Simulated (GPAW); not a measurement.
System: CO₂, space group I-42d (No. 122).

The given structure:
```cif
data_structure
_symmetry_space_group_name_H-M 'P 1'
_symmetry_Int_Tables_number 1
_cell_length_a 4.1090
_cell_length_b 4.1090
_cell_length_c 4.1090
_cell_angle_alpha 122.552
_cell_angle_beta 122.552
_cell_angle_gamma 85.634
_cell_volume 47.01
loop_
_atom_site_label
_atom_site_type_symbol
_atom_site_fract_x
_atom_site_fract_y
_atom_site_fract_z
_atom_site_occupancy
O1 O 0.87500 0.95980 0.58480 1
O2 O 0.37500 0.29020 0.41520 1
O3 O 0.04020 0.62500 0.91520 1
O4 O 0.70980 0.12500 0.08480 1
C1 C 0.00000 0.00000 0.00000 1
C2 C 0.75000 0.25000 0.50000 1
```

Calculation (GPAW 26.7.0): PAW DFT in plane waves, on a grid or in atomic orbitals, no spin polarisation; energies at scaled volumes of the given cell, shape and fractions fixed, counted from the fit's minimum, third-order Birch-Murnaghan fit. Level: LDA.

k mesh 6×6×6; occupations Fermi–Dirac; smearing width 0.05 eV; potentials GPAW PAW data sets (gpaw data 1.2.1); wave cutoff 800 eV; program settings basis pw.

Predict the energy against volume. The volume takes the values 7.3655, 7.5222, 7.6789, 7.8356, 7.9924, 8.1491, 8.3058 Å³/atom.

A third-order Birch–Murnaghan fit gives V0 = 7.47 Å³/atom, B0 = 298 GPa and B′ = 4.3. The energy is 1.38 meV/atom at volume 7.3655 Å³/atom and 72.10 meV/atom at 8.3058 Å³/atom; the lowest computed point is at volume 7.5222 Å³/atom (0.34 meV/atom), and no other minimum shows.

```csv
volume (Å³/atom),energy (meV/atom)
7.3655,1.38
7.5222,0.34
7.6789,5.18
7.8356,15.31
7.9924,30.16
8.1491,49.22
8.3058,72.10
```

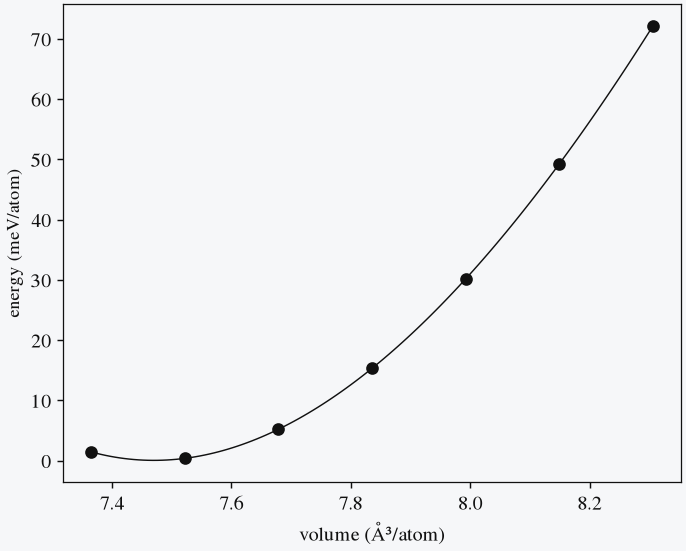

Caveats: the atomic fractions, and in a volume scan the shape, are frozen while scaling, which makes layered, chain and framework solids too stiff.

The LDA equation of state behind this (6 atoms in its input) took 5.1 min of wall time on one thread of Arm Neoverse V2. The host was shared with other jobs, which can slow a run.
